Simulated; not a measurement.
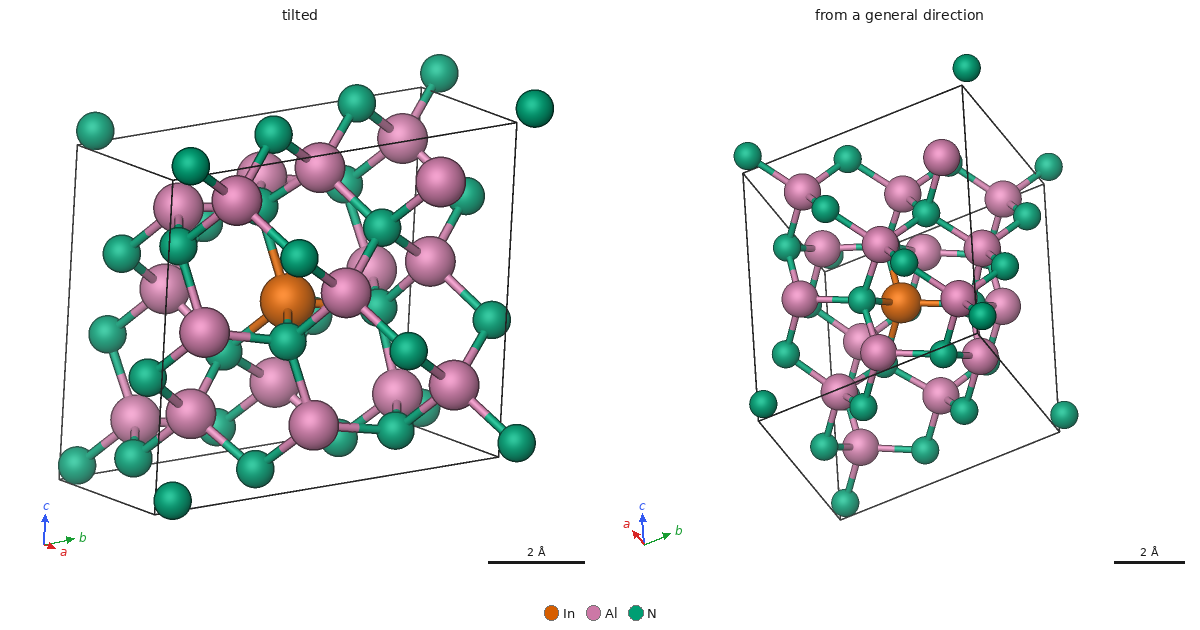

Shown here is a ball-and-stick view of the crystal, taken slightly off an axis and from a general direction. The frame is the supercell; atoms at its boundary are shown with their periodic copies. The host is AlN, in a cell of 36 sites, and the cell is neutral.

Identify the point defect.

Indium on an aluminium site (a substitutional impurity). It is bonded to four N in a tetrahedral arrangement at about 2.1 Å.

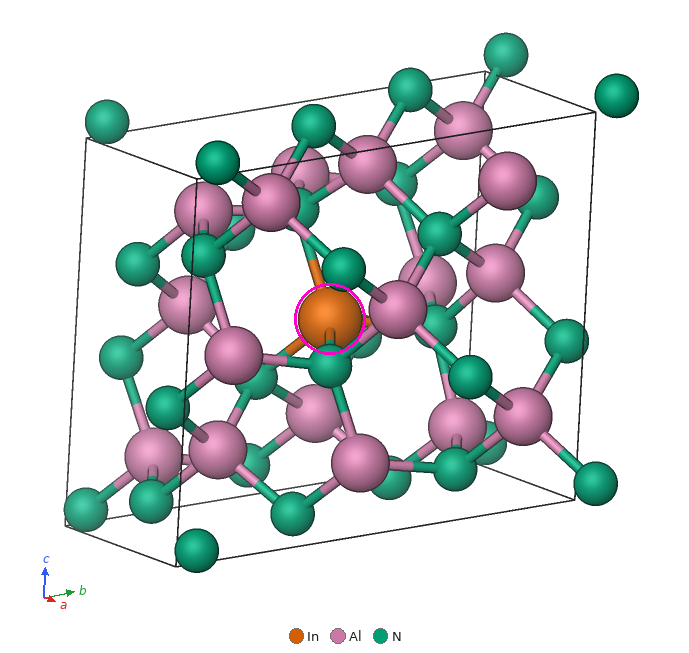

The same cell with a ring at the defect's site.

The atoms were relaxed in the host's cell with DFT PBEsol, scalar-relativistic, plane waves, PAW.

Timing: the PBEsol relaxation behind this (36 atoms in its input) needed 14 s (wall time) on 8 threads of Arm Neoverse V1, with a peak memory of 0.77 GiB. The machine was shared, and the program was a development build.
